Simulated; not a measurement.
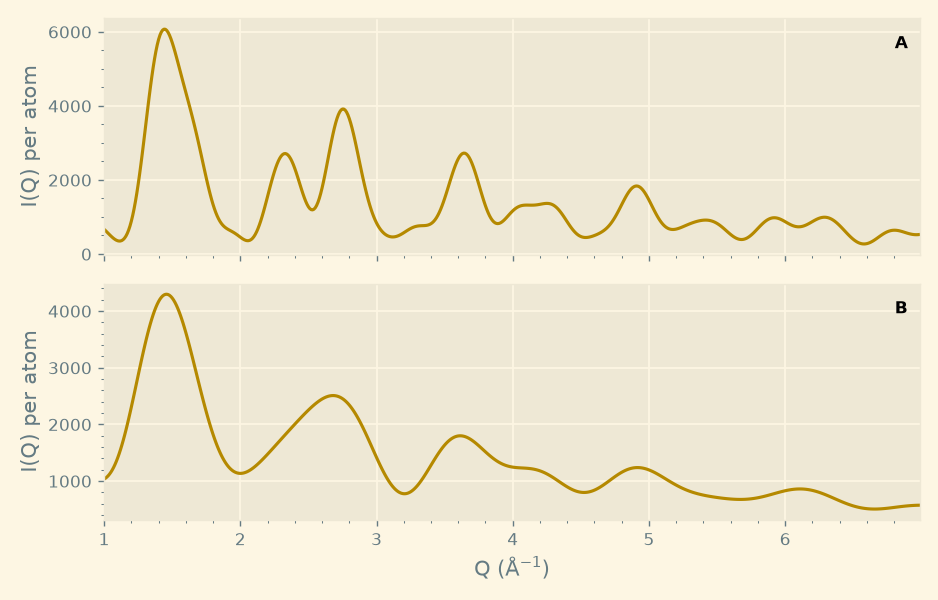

X-ray scattering of spheres cut from the crystal structure of Cs (Fm-3m, a = 7.596 Å, b = 7.596 Å, c = 7.596 Å, α = 90.00°, β = 90.00°, γ = 90.00°), calculated atom by atom with the Debye equation (B = 0.5 Å², no relaxation of the surface). Basis of the simulation: the end point of a relaxation with DFT PBEsol, scalar-relativistic, plane waves, PAW.

Question: The spheres are 14 and 28 Å across. Which curve is which?

Answer: curve A: 28 Å (87 atoms); curve B: 14 Å (13 atoms). Peak widths go roughly as 2π/D, so the largest sphere has the sharpest peaks.

Question: Index the main peaks of the largest sphere.

Answer: Q ≈ 1.44 Å⁻¹: 111; Q ≈ 2.33 Å⁻¹: 220; Q ≈ 2.75 Å⁻¹: 311 + 222; Q ≈ 3.64 Å⁻¹: 331 + 420; Q ≈ 4.91 Å⁻¹: 531 + 600/442; Q ≈ 5.92 Å⁻¹: 711/551 + 640.

Timing: the PBEsol cell relaxation behind this took 13 s (wall time) on one thread (processor not recorded). The program was a development build.
